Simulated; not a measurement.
Cell and atoms:

```
Sr Ti O
1.0
     4.02215    0.00000    0.00000
     0.00000    4.02215    0.00000
     0.00000    0.00000    3.90500
Sr Ti O
1 1 3
Direct
  0.00000 0.00000 0.00000
  0.50000 0.50000 0.50000
  0.00000 0.50000 0.50000
  0.50000 0.00000 0.50000
  0.50000 0.50000 0.00000
```

> Give a crystallographic description of this input.

The stoichiometry is SrTiO₃. The symmetry is that of P4/mmm (No. 123), on a primitive tetragonal lattice. The cell has 5 atoms, namely 1 Sr, 1 Ti, 3 O. The polyhedra are TiO6 octahedra; they share corners. The neighbours of Sr are twelve O in a cuboctahedral arrangement at 2.80 to 2.84 Å. Each Ti atom is coordinated by six O in an octahedral arrangement at 1.95 to 2.01 Å. O is coordinated by four Sr and two Ti in a distorted octahedral arrangement (2.80 to 2.84 Å to Sr, 1.95 to 2.01 Å to Ti). The bonds build a three-dimensional framework.

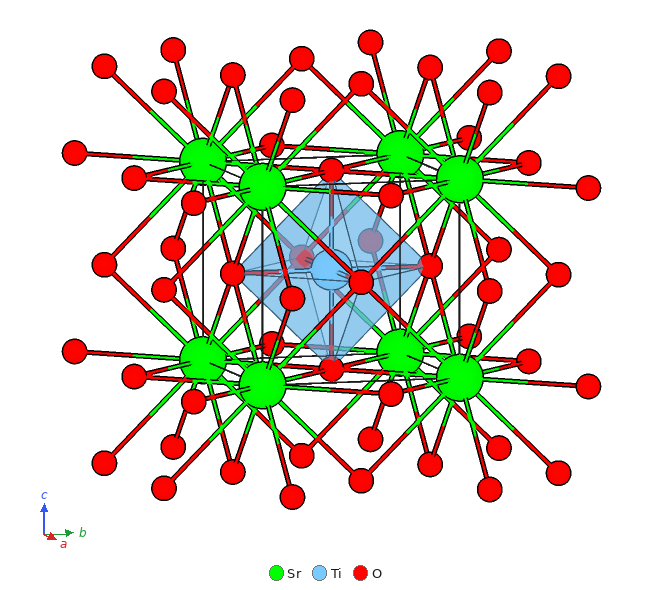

We look at a polyhedral model of the crystal slightly off an axis. One conventional unit cell is framed, with atoms on its boundary repeated. Some neighbours outside the box are added. Colours: strontium green, titanium blue, oxygen red.

The cell started as a structure as deposited in the Crystallography Open Database. The cell was then strained or its atoms displaced on purpose. A calculation with the program used it as input.

At this level of theory the cell isn't at rest (stretched, at -11 GPa), so its distances can differ from those at equilibrium, the more so the softer the solid.

Run time: the run behind this (5 atoms in its input) needed 13 s (wall time) on 2 threads of Arm Neoverse V1, with a peak memory of 0.76 GiB. Command: `dft run input.yaml --threads 2 --pin off --max-ram 8192MiB --backend cpu --events-out ev --progress --plain --runs-dir out`. The host was shared, so the time is rough. The program was a development build.
